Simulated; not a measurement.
Geometry relaxation of AlAs (part 1 of 2)

System: AlAs (P6₃mc, 4 atoms in the cell).
Method: DFT PBEsol, scalar-relativistic, plane waves, PAW, no spin polarisation.

The structure derives from a Materials Project entry. It belongs to a series of runs on one base structure; here: relaxed at 18 GPa. Figures and captions count atoms from 1; the log counts them from 0 in places.

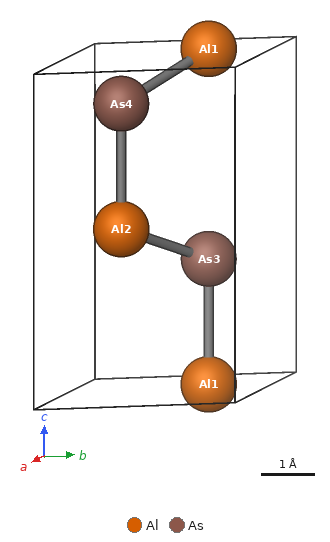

The structure as given in the input (ball-and-stick view of the cell of the calculation, seen slightly off an axis; atoms are numbered from 1 in the order of the input). Near neighbours in the crystal (not all of them lie inside the picture): Al has 4 As at 2.39 to 2.40 Å; As has 4 Al at 2.39 to 2.40 Å.

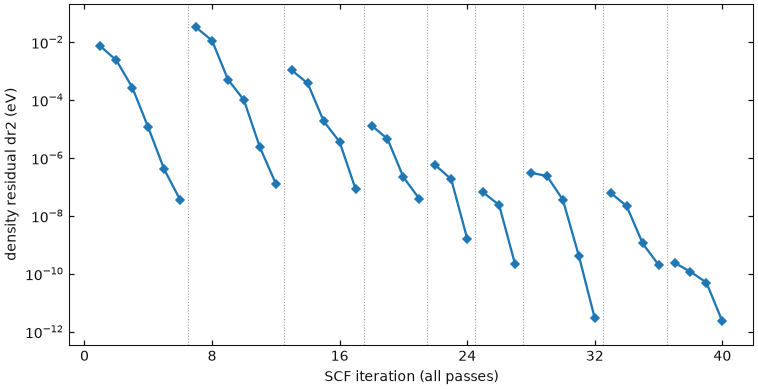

Convergence of the self-consistent field: density residual dr2 against the SCF iteration. The dotted lines part the SCF passes of the relaxation: geometry steps, rejected trials and re-solves on a re-selected basis. The 9 passes take 3 to 6 iterations each, 40 in all.

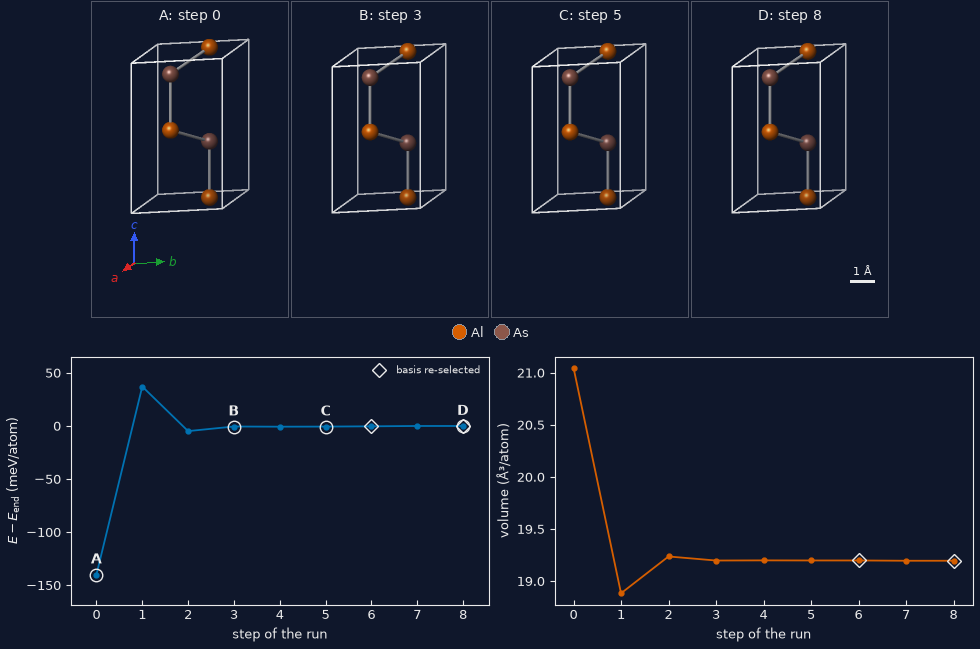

Frames of the relaxation (ball-and-stick view of the cell of the calculation, seen slightly off an axis) above the curves, on which the letters mark them (the first geometry is step 0 here and step 1 in the log).

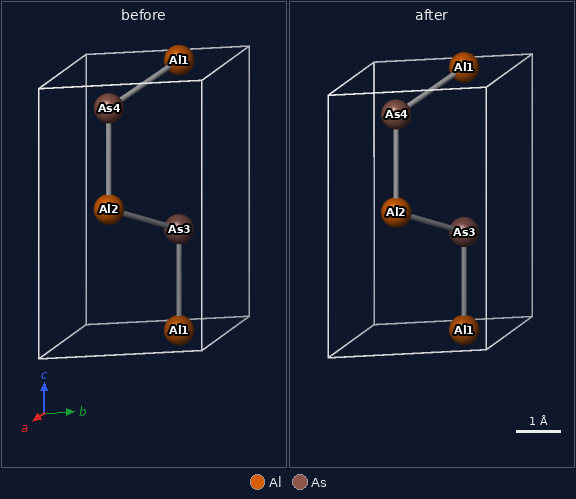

Before (left) and after (right) the relaxation, at one scale (ball-and-stick view of the cell of the calculation, seen slightly off an axis). The atoms keep their places relative to the cell (all moves are under 0.005 Å). Cell: a = b 3.894 → 3.773 Å (−3.1 %), c 6.410 → 6.228 Å (−2.8 %). Volume −8.8 %. Among the contacts that change: Al1–As3 2.397 → 2.323 Å, Al1–As4 2.389 → 2.317 Å. The space group stays P6_3mc (No. 186). Over 6 geometry steps the energy rises by 140 meV per atom. With the target pressure of 18 GPa, the enthalpy E + pV changes by −68.2 meV per atom. Pressure: 6.98 GPa at the start and 18.00 GPa at the end. The basis was re-selected once at an unchanged geometry, which shifts the energy a little without any move. The energy change given includes the shifts at the re-selections in mid-walk, which come without any move. A last SCF at the same geometry on a re-selected plane-wave basis shifts the energy by +0.0 meV per atom. (Atoms are counted from 1 in the order of the input.)

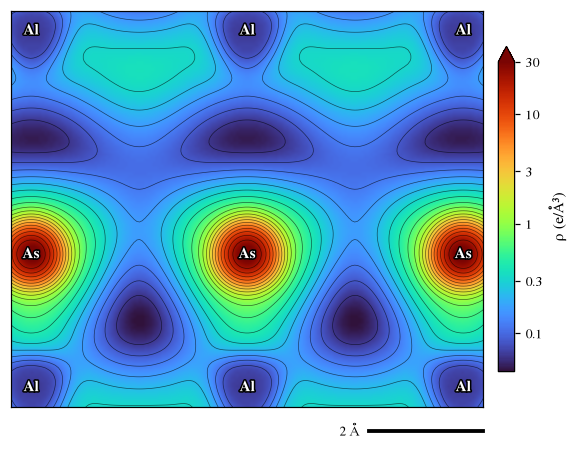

Valence pseudo-density on the (010) plane of the conventional cell. Atoms in the plane: Al and As. Al–As (2.32 Å): ρ at the midpoint is about 0.56 e/Å³. Away from the nuclei the density in this plane falls to 0.04 e/Å³ at its lowest. In a PAW calculation such maps are meaningful between the atoms, not at the nuclei.

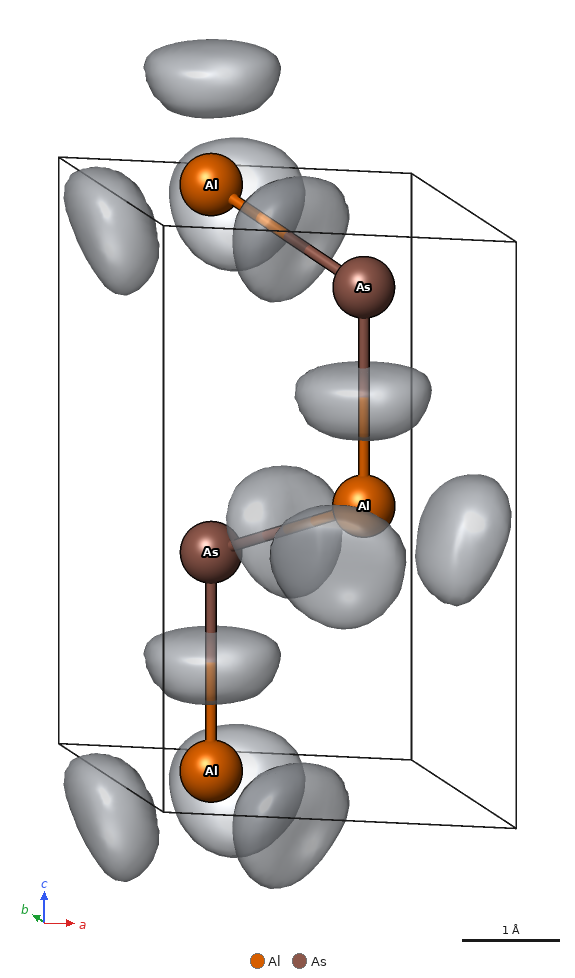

Isosurface of the ELF at 0.75 (grey), seen slightly off an axis. Only the valence region is drawn (cores and ρ < 0.01 e/Å³ removed). Sticks mark near contacts. The outline is the cell set on symmetry axes.

The input and output of the run follow.

Input file
```yaml
crystal:
  lattice:
    - [3.8944392541, 0.0, 0.0]
    - [-1.947219627, 3.3726833276, 0.0]
    - [0.0, 0.0, 6.4099640968]
  atoms:
    - { symbol: Al, position: [0.3333333333, 0.6666666667, 0.0010111153] }
    - { symbol: Al, position: [0.6666666667, 0.3333333333, 0.5010111153] }
    - { symbol: As, position: [0.3333333333, 0.6666666667, 0.3749888847] }
    - { symbol: As, position: [0.6666666667, 0.3333333333, 0.8749888847] }
basis:
  ecutwfc: 420
kpoints:
  mp_grid: { grid: [12, 12, 4] }
hamiltonian:
  xc: pbesol
scf:
  occupations: { method: fixed }
output:
  forces: true
  stress: true
  eigenvalues: true
  write_density: true
  write_potential: true
  elf: true
  volumetric_format: npy
relax:
  adjacent_minimum: "off"
  f_tol: 0.001
  max_steps: 60
  cell: { stress_tol: 0.02, p_target: 18.0 }
```

Command:
```bash
dft run input.yaml --threads 1 --pin off --max-ram 3072MiB --backend cpu --events-out ev --progress --plain --runs-dir out
```

Output
```
Engine: dft, aarch64-unknown-linux-gnu
Pseudopotentials: kind: paw
Pseudopotential: Al, paw, valence charge 3, recommended cutoff 420 eV (normal), Al.paw
Pseudopotential: As, paw, valence charge 15, recommended cutoff 420 eV (normal), As.paw
Functional definition: PBEsol
  exchange = pbesol_x
  correlation = pbesol_c
Crystal: 4 atoms, lattice volume = 84.193 Å³
Basis set: ecut = 420 eV, 1677 PW (Γ), exchange–correlation on 54×54×90 points (8 copies of the dense FFT grid, shifted against one another)
Bands: 22, of which v1, the nominal top of the filled ones, is band 18 counted from 1 (17 counted from 0)
Symmetry: 12 space group operations
Space group: P63mc (ITA 186), of the structure as read, at distance tolerance 4.4e-5 Å
k-points: 57 of 576 (time reversal used)
Non-local potential: Al, projectors of the file, l = 0: 2, l = 1: 2, l = 2: 1
Non-local potential: As, projectors of the file, l = 0: 2, l = 1: 2, l = 2: 3, l = 3: 1
PAW form: soft (Blöchl's): semilocal exchange-correlation on the pseudo side does not see the compensation charge
PAW frozen core: Al, regenerated for the run's functional, and the local potential with it (the file was generated under x = pbe(κ = 0.804, μ = 0.2195149727645171), c = pbe(β = 0.06672455060314922))
PAW frozen core: As, regenerated for the run's functional, and the local potential with it (the file was generated under x = pbe(κ = 0.804, μ = 0.2195149727645171), c = pbe(β = 0.06672455060314922))
PAW one-centre angular grid: Al, 110 points (default); XC on 64 Gauss nodes
PAW one-centre angular grid: As, 590 points (default); XC on 64 Gauss nodes
Initial density: superposition of atomic densities (neutral atoms: chi_scale 0, normalization atom), corrected by the library's trained network
Initial wavefunctions: pseudopotential atomic-orbital guess
Functional: x = pbesol(κ = 0.804, μ = 0.12345679012345678), c = pbesol(β = 0.046)
SCF iter   1: F=—  HF=-10676.727200 eV  |F-HF|=—  |Δ(HF+E_count)|=         —  Δρ=2.32e-3  dr2=7.25e-3  ethr=1.77e-3  ⟨swp⟩=5.0  Hψ=5125  notcnv=0  defer=103
preconditioner: auto → Resta (q_TF=auto, 2.368 Å⁻¹)  ε∞=4.5  [insulator: Δε(μ)=1.579 eV  Ē_g=8.673 eV  n_scr=22 (ndim 8)  ℏωp=16.2 eV  f_vac=0.010  ε∞_Penn≈4.5]
SCF iter   2: F=—  HF=-10676.724851 eV  |F-HF|=—  |Δ(HF+E_count)|=   2.35e-3  Δρ=1.36e-3  dr2=2.35e-3  ethr=2.01e-5  ⟨swp⟩=3.0  Hψ=2851  notcnv=0  defer=113
SCF iter   3: F=—  HF=-10676.724581 eV  |F-HF|=—  |Δ(HF+E_count)|=   2.70e-4  Δρ=4.28e-4  dr2=2.71e-4  ethr=6.53e-6  ⟨swp⟩=3.0  Hψ=1809  notcnv=0  defer=113
SCF iter   4: F=—  HF=-10676.724577 eV  |F-HF|=—  |Δ(HF+E_count)|=   3.81e-6  Δρ=1.10e-4  dr2=1.13e-5  ethr=7.53e-7  ⟨swp⟩=3.0  Hψ=2372  notcnv=0  defer=113
SCF iter   5: F=—  HF=-10676.724560 eV  |F-HF|=—  |Δ(HF+E_count)|=   1.71e-5  Δρ=2.06e-5  dr2=4.02e-7  ethr=3.13e-8  ⟨swp⟩=2.0  Hψ=2279  notcnv=0
SCF iter   6: F=-10676.724560 eV  HF=-10676.724560 eV  |F-HF|=4.50e-8  |Δ(HF+E_count)|=   1.35e-9  Δρ=5.98e-6  dr2=3.57e-8  ethr=2.78e-10  ⟨swp⟩=10.1  Hψ=10959  notcnv=0
SCF 1 converged in 6 iterations: F = -10676.724560 eV  dr2 = 3.57e-8
  greatest PAW one-centre occupation: 0.999 electrons in one spin orbital (limit 2), on the As atom at site 2 (counted from 0), in its partial waves of l = 2
relax step   1: F+E_penalty+E_count = -10676.72456044 eV  Δ(F+E_penalty+E_count) = +0.000e0 eV  max|allowed force component| = 8.218e-5 eV/Å  Δτ_max = 0.0000 Å  P = +6.984 GPa  Ω = 84.193 Å³  (6 SCF iters, dr2 threshold 1.00e-7 eV, accepted)
Crystal: 4 atoms, lattice volume = 75.535 Å³
Basis set: ecut = 420 eV, 1497 PW (Γ), exchange–correlation on 54×54×90 points (8 copies of the dense FFT grid, shifted against one another)
Initial density: handed on by an earlier stage of this run
Initial wavefunctions: those handed on with the density
iter 1 solved again at ethr=9.04e-5 eV; its pass at ethr=3.10e-3 eV (dr2=3.25e-2 eV) is discarded
SCF iter   1: F=—  HF=-10676.029141 eV  |F-HF|=—  |Δ(HF+E_count)|=         —  Δρ=5.57e-3  dr2=3.24e-2  ethr=9.04e-5  ⟨swp⟩=1.0  Hψ=6203  notcnv=0  defer=88
preconditioner: auto → Resta (q_TF=auto, 2.411 Å⁻¹)  ε∞=4.5  [insulator: Δε(μ)=1.563 eV  Ē_g=9.196 eV  n_scr=22 (ndim 8)  ℏωp=17.1 eV  f_vac=0.000  ε∞_Penn≈4.5]
SCF iter   2: F=—  HF=-10676.019686 eV  |F-HF|=—  |Δ(HF+E_count)|=   9.45e-3  Δρ=3.29e-3  dr2=1.13e-2  ethr=9.00e-5  ⟨swp⟩=2.0  Hψ=1368  notcnv=0  defer=112
SCF iter   3: F=—  HF=-10676.016815 eV  |F-HF|=—  |Δ(HF+E_count)|=   2.87e-3  Δρ=6.58e-4  dr2=5.12e-4  ethr=3.13e-5  ⟨swp⟩=3.0  Hψ=2397  notcnv=0  defer=113
SCF iter   4: F=—  HF=-10676.016572 eV  |F-HF|=—  |Δ(HF+E_count)|=   2.42e-4  Δρ=3.54e-4  dr2=9.93e-5  ethr=1.42e-6  ⟨swp⟩=2.0  Hψ=2395  notcnv=0  defer=113
SCF iter   5: F=—  HF=-10676.016610 eV  |F-HF|=—  |Δ(HF+E_count)|=   3.77e-5  Δρ=5.43e-5  dr2=2.33e-6  ethr=2.76e-7  ⟨swp⟩=2.0  Hψ=1613  notcnv=0  defer=12
SCF iter   6: F=-10676.016612 eV  HF=-10676.016612 eV  |F-HF|=1.20e-7  |Δ(HF+E_count)|=   2.08e-6  Δρ=1.32e-5  dr2=1.29e-7  ethr=1.11e-9  ⟨swp⟩=11.2  Hψ=9932  notcnv=0
SCF 2 converged in 6 iterations: F = -10676.016612 eV  dr2 = 1.29e-7
  Residual-converged pass: ⟨swp⟩=1.0  Hψ=1482  notcnv=0  max |occ|·‖R‖ = 6.9e-9 eV (tolerance 1.0e-8 eV)  dr2=1.29e-7  dr2_onsite=1.33e-8  max |Δocc| = 0.0e0
  greatest PAW one-centre occupation: 0.999 electrons in one spin orbital (limit 2), on the As atom at site 3 (counted from 0), in its partial waves of l = 2
relax step   2: F+E_penalty+E_count = -10676.01661238 eV  Δ(F+E_penalty+E_count) = +7.079e-1 eV  max|allowed force component| = 3.654e-3 eV/Å  Δτ_max = 0.0021 Å  P = +20.402 GPa  Ω = 75.535 Å³  energy of the carried Pulay correction = +1.806e-3 eV  (6 SCF iters, dr2 threshold 4.00e-7 eV, accepted)
Crystal: 4 atoms, lattice volume = 76.949 Å³
Basis set: ecut = 420 eV, 1521 PW (Γ), exchange–correlation on 54×54×90 points (8 copies of the dense FFT grid, shifted against one another)
iter 1 solved again at ethr=3.23e-6 eV; its pass at ethr=3.10e-3 eV (dr2=1.16e-3 eV) is discarded
SCF iter   1: F=—  HF=-10676.184789 eV  |F-HF|=—  |Δ(HF+E_count)|=         —  Δρ=1.01e-3  dr2=1.07e-3  ethr=3.23e-6  ⟨swp⟩=2.0  Hψ=5980  notcnv=0  defer=106
preconditioner: auto → Resta (q_TF=auto, 2.404 Å⁻¹)  ε∞=4.5  [insulator: Δε(μ)=1.514 eV  Ē_g=9.073 eV  n_scr=22 (ndim 8)  ℏωp=16.9 eV  f_vac=0.005  ε∞_Penn≈4.5]
SCF iter   2: F=—  HF=-10676.184497 eV  |F-HF|=—  |Δ(HF+E_count)|=   2.92e-4  Δρ=5.97e-4  dr2=3.76e-4  ethr=2.97e-6  ⟨swp⟩=1.0  Hψ=1254  notcnv=0  defer=65
SCF iter   3: F=—  HF=-10676.184385 eV  |F-HF|=—  |Δ(HF+E_count)|=   1.13e-4  Δρ=1.23e-4  dr2=1.86e-5  ethr=1.05e-6  ⟨swp⟩=2.7  Hψ=2334  notcnv=0  defer=24
SCF iter   4: F=—  HF=-10676.184377 eV  |F-HF|=—  |Δ(HF+E_count)|=   7.92e-6  Δρ=6.57e-5  dr2=3.59e-6  ethr=5.16e-8  ⟨swp⟩=2.0  Hψ=2280  notcnv=0  defer=13
SCF iter   5: F=-10676.184379 eV  HF=-10676.184379 eV  |F-HF|=6.94e-8  |Δ(HF+E_count)|=   2.70e-6  Δρ=1.07e-5  dr2=8.38e-8  ethr=1.11e-9  ⟨swp⟩=9.6  Hψ=9575  notcnv=0
SCF 3 converged in 5 iterations: F = -10676.184379 eV  dr2 = 8.38e-8
relax step   3: F+E_penalty+E_count = -10676.18437938 eV  Δ(F+E_penalty+E_count) = -1.678e-1 eV  max|allowed force component| = 3.909e-3 eV/Å  Δτ_max = 0.0005 Å  P = +17.721 GPa  Ω = 76.949 Å³  energy of the carried Pulay correction = +1.498e-3 eV  (5 SCF iters, dr2 threshold 4.00e-7 eV, accepted)
Crystal: 4 atoms, lattice volume = 76.793 Å³
iter 1 solved again at ethr=3.94e-8 eV; its pass at ethr=3.10e-3 eV (dr2=1.42e-5 eV) is discarded
SCF iter   1: F=—  HF=-10676.167107 eV  |F-HF|=—  |Δ(HF+E_count)|=         —  Δρ=1.22e-4  dr2=1.32e-5  ethr=3.94e-8  ⟨swp⟩=2.2  Hψ=5776  notcnv=0  defer=19
preconditioner: auto → Resta (q_TF=auto, 2.405 Å⁻¹)  ε∞=4.5  [insulator: Δε(μ)=1.523 eV  Ē_g=9.088 eV  n_scr=22 (ndim 8)  ℏωp=16.9 eV  f_vac=0.004  ε∞_Penn≈4.5]
SCF iter   2: F=—  HF=-10676.167073 eV  |F-HF|=—  |Δ(HF+E_count)|=   3.43e-5  Δρ=7.15e-5  dr2=4.58e-6  ethr=3.67e-8  ⟨swp⟩=1.0  Hψ=1254  notcnv=0  defer=19
SCF iter   3: F=—  HF=-10676.167072 eV  |F-HF|=—  |Δ(HF+E_count)|=   1.05e-6  Δρ=1.32e-5  dr2=2.16e-7  ethr=1.27e-8  ⟨swp⟩=2.3  Hψ=2302  notcnv=0  defer=19
SCF iter   4: F=-10676.167071 eV  HF=-10676.167071 eV  |F-HF|=2.24e-8  |Δ(HF+E_count)|=   1.40e-7  Δρ=6.76e-6  dr2=3.87e-8  ethr=5.95e-10  ⟨swp⟩=10.0  Hψ=9052  notcnv=0
SCF 4 converged in 4 iterations: F = -10676.167071 eV  dr2 = 3.87e-8
  Residual-converged pass: ⟨swp⟩=1.0  Hψ=1482  notcnv=0  max |occ|·‖R‖ = 7.0e-9 eV (tolerance 1.0e-8 eV)  dr2=3.87e-8  dr2_onsite=5.12e-9  max |Δocc| = 0.0e0
relax step   4: F+E_penalty+E_count = -10676.16707142 eV  Δ(F+E_penalty+E_count) = +1.731e-2 eV  max|allowed force component| = 1.164e-2 eV/Å  Δτ_max = 0.0008 Å  P = +18.003 GPa  Ω = 76.793 Å³  energy of the carried Pulay correction = +1.532e-3 eV  (4 SCF iters, dr2 threshold 2.14e-7 eV, accepted)
Crystal: 4 atoms, lattice volume = 76.799 Å³
iter 1 solved again at ethr=1.40e-9 eV; its pass at ethr=3.10e-3 eV (dr2=5.05e-7 eV) is discarded
```

Cost: the PBEsol cell relaxation behind this (4 atoms in its input) took 96 s (wall time) on one thread of Arm Neoverse V1, with a peak memory of 0.41 GiB. The host was shared, so the time is rough. The program was a development build.
